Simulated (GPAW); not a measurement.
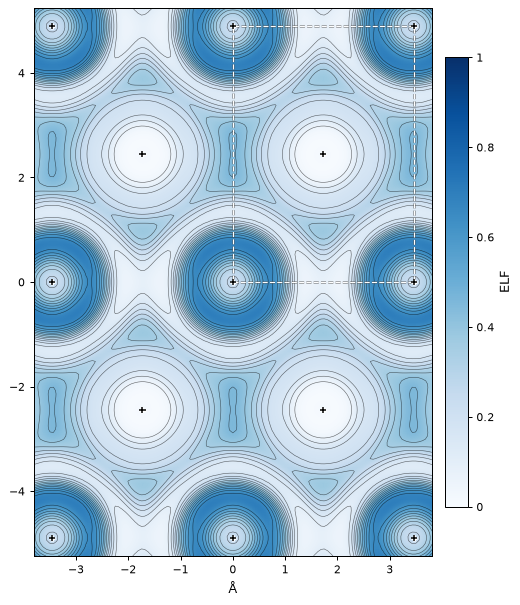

The electron localisation function on a plane through atoms (crosses mark nuclei in the plane).

These are results of Kohn-Sham DFT of a periodic cell, PBE, GPAW PAW data sets (gpaw-data 1.2.1) in GPAW, not measurements.

Candidates:
A. YCu, a = 3.46 Å, b = 3.46 Å, c = 3.46 Å, α = 90.00°, β = 90.00°, γ = 90.00°. Space group Pm-3m; a cell that goes back to a database of computed crystals (as listed there, or changed since), not necessarily the ambient phase.
B. BN, a = 2.50 Å, b = 2.50 Å, c = 10.12 Å, α = 90.00°, β = 90.00°, γ = 120.00°. Space group R3m; a cell that goes back to a database of computed crystals (as listed there, or changed since), not necessarily the ambient phase; computed pressure about 3 GPa in this cell.
C. C, a = 2.47 Å, b = 2.47 Å, c = 24.85 Å, α = 90.00°, β = 90.00°, γ = 120.00°. Space group R-3m; a cell that goes back to a database of computed crystals (as listed there, or changed since), not necessarily the ambient phase.

Which candidate gave the map?

Answer. Candidate A: YCu on the (101̄) plane of the conventional cell, which holds Y and Cu. Y–Cu (2.99 Å): the ELF is about 0.20 at the midpoint; no shared electron pair shows on this line.

Cost: 3 timed runs behind this (PBE single point; inputs of 2 to 4 atoms) took 19 s to 15 min of wall time each, on one thread of Arm Neoverse V1 or Arm Neoverse V2. The hosts were shared, so the times are rough.
